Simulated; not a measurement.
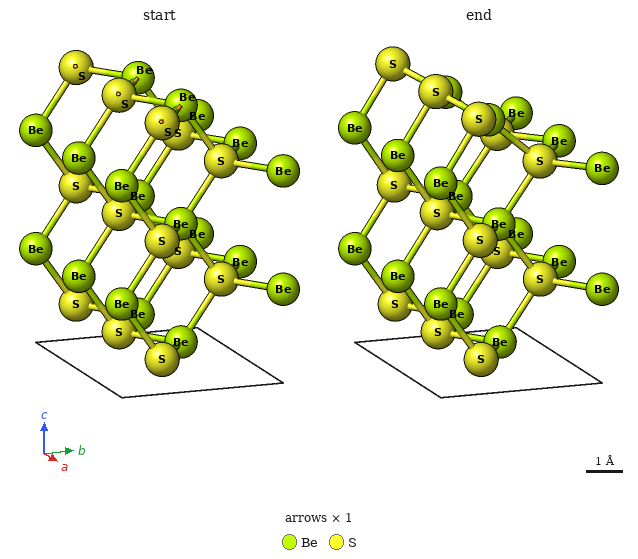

The structure of a slab of composition BeS (cut from the F-43m phase) before (left) and after (right) a constrained relaxation, at one scale. The orange arrows give the displacements, at their true length.

A ball-and-stick model of the 2 × 1 repeat of the cell, outlined in the plane, without the vacuum, seen slightly off an axis.

Case: clean slab, lower half held. The slab is the (1 1 0) face of BeS. 4 atoms are held fixed.

These are results of DFT PBEsol, scalar-relativistic, plane waves, PAW, not measurements.

Input
```yaml
crystal:
  lattice:
    - [3.4209765805, 0.0, 0.0]
    - [0.0, 4.8379914767, 0.0]
    - [0.0, 0.0, 23.841953161]
  atoms:
    - { symbol: Be, position: [0.5, 0.5, 0.3565144157] }
    - { symbol: S, position: [0.0, 0.25, 0.3565144157] }
    - { symbol: Be, position: [0.0, 0.0, 0.4282572078] }
    - { symbol: S, position: [0.5, 0.75, 0.4282572078] }
    - { symbol: Be, position: [0.5, 0.5, 0.5] }
    - { symbol: S, position: [0.0, 0.25, 0.5] }
    - { symbol: Be, position: [0.0, 0.0, 0.5717427922] }
    - { symbol: S, position: [0.5, 0.75, 0.5717427922] }
    - { symbol: Be, position: [0.5, 0.5, 0.6434855843] }
    - { symbol: S, position: [0.0, 0.25, 0.6434855843] }
basis:
  ecutwfc: 420
kpoints:
  mp_grid: { grid: [8, 6, 1] }
hamiltonian:
  xc: pbesol
scf:
  occupations: { method: gaussian, width: 0.05 }
output:
  forces: true
  eigenvalues: true
  write_density: true
  write_potential: true
  elf: true
  volumetric_format: npy
relax:
  adjacent_minimum: "off"
  f_tol: 0.03
  max_steps: 70
  constraints: [{ sites: [0, 1, 2, 3] }]
efield:
  axis: 3
  dipole_correction: true
  ramp_width: 0.04
```

Run as
```bash
dft run input.yaml --threads 1 --pin off --max-ram 2560MiB --backend cpu --events-out ev --progress --plain --runs-dir out
```

Describe what moved and what it gained.

Be9 moves most: 0.52 Å at 41° to the normal (−c side). By element the largest moves are Be 0.52 Å, S 0.13 Å. The cell stays as it was. Near-neighbour distances that change, for instance: Be9–S10 2.095 → 2.015 Å, S8–Be9 2.095 → 2.036 Å, S6–Be7 2.095 → 2.122 Å, Be5–S8 2.095 → 2.112 Å. Bond angles that change, for instance: Be7–S10–Be9 109.5° → 92.7°, Be5–S8–Be9 109.5° → 94.9°, S8–Be9–S10 109.5° → 121.0°. Over 4 geometry steps the energy falls by 0.558 eV per cell of the calculation. The largest force component left free by the constraints goes from 1.6 to 0.0042 eV/Å. The run took 93 s on 1 thread of Intel(R) Xeon(R) Platinum 8488C (Sapphire Rapids) (shared host), peak memory 0.62 GiB.
